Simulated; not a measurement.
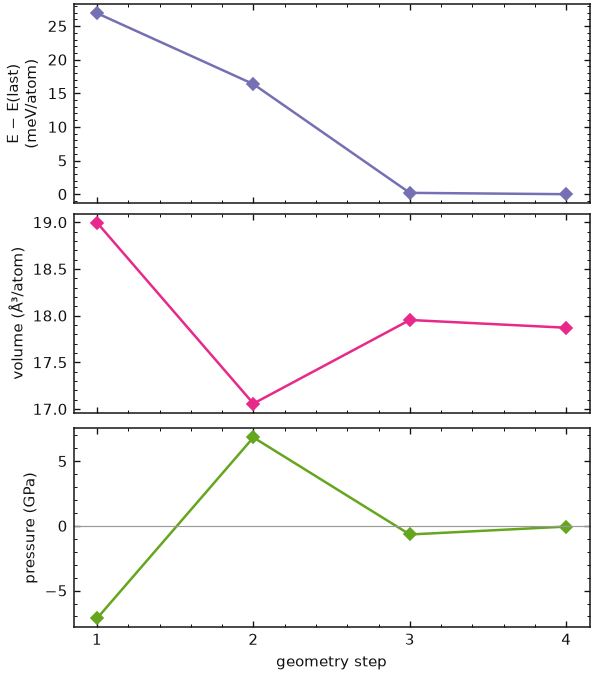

History of a geometry optimisation. The run: ZrS (Fm-3m, 2 atoms in the cell), by the program, DFT PBE, scalar-relativistic, plane waves, PAW; cutoff 420 eV, 14×14×14 k-mesh, Gaussian smearing of 0.1 eV. Atoms and cell relax. A closing SCF on a freshly chosen basis isn't drawn.

The optimisation met its thresholds at geometry 4, counting the start as the first. The energy fell by about 27 meV/atom from the first step to the last. All forces vanish by symmetry, so only the cell moves. The volume shrinks from 19.0 to 17.9 Å³ per atom (−6 %), overshooting to 17.1 at step 2, as the pressure goes from −7.2 GPa to about 0 GPa.

The PBE cell relaxation behind this (2 atoms in its input) needed 21 s on one thread (processor not recorded). The program was a development build.
